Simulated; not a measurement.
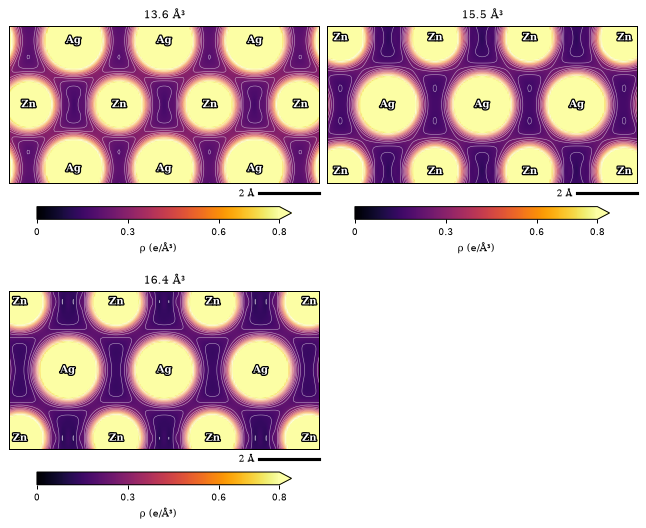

ZnAg. The valence charge density (pseudo) of cells scaled evenly to different volumes (given per atom above each panel), on the (101̄) plane of each (indices in the axes of the cell below), at one length scale and on one colour scale.

Computed without spin polarisation.

Theory: DFT r2SCAN, scalar-relativistic, plane waves, PAW.

The density is the valence pseudo-density of a PAW calculation; it isn't the true density close to the nuclei.

The largest cell:

```
Zn Ag
1.0
     3.20138    0.00000    0.00000
     0.00000    3.20138    0.00000
     0.00000    0.00000    3.20138
Zn Ag
1 1
Direct
  0.50000 0.50000 0.50000
  0.00000 0.00000 0.00000
```

| volume (Å³/atom) | Zn–Ag contact in the plane (Å) | ρ at its midpoint (e/Å³) | pressure (GPa) | 
| --- | --- | --- | --- |
| 13.62 | 2.606 | 0.303 | 19.6 | 
| 15.48 | 2.719 | 0.245 | 0.0 | 
| 15.94 | 2.746 | ? | ? | 
| 16.41 | 2.772 | 0.223 | −5.4 | 

Estimate the missing row, and compare with the calculation.

Over the known rows ln ρ falls by 1.85 per Å of Zn–Ag distance (a least-squares line), which gives 0.234 e/Å³ at 2.746 Å; the calculation gives 0.234 e/Å³. For the pressure, a straight line in volume between the neighbouring rows gives −2.7 GPa; the calculation gives −3.0, lower because pressure rises ever faster on compression.

Wall times with 2 atoms in the input: r2SCAN single point (3 runs), 8.2 to 11 s each; r2SCAN cell relaxation, 36 s. They ran on one thread of Intel Xeon Platinum 8375C (Ice Lake) or virtual AMD Turin (Zen 5). The times give a sense of scale, and aren't a controlled comparison. The hosts were shared, so the times are rough. The program was a development build.
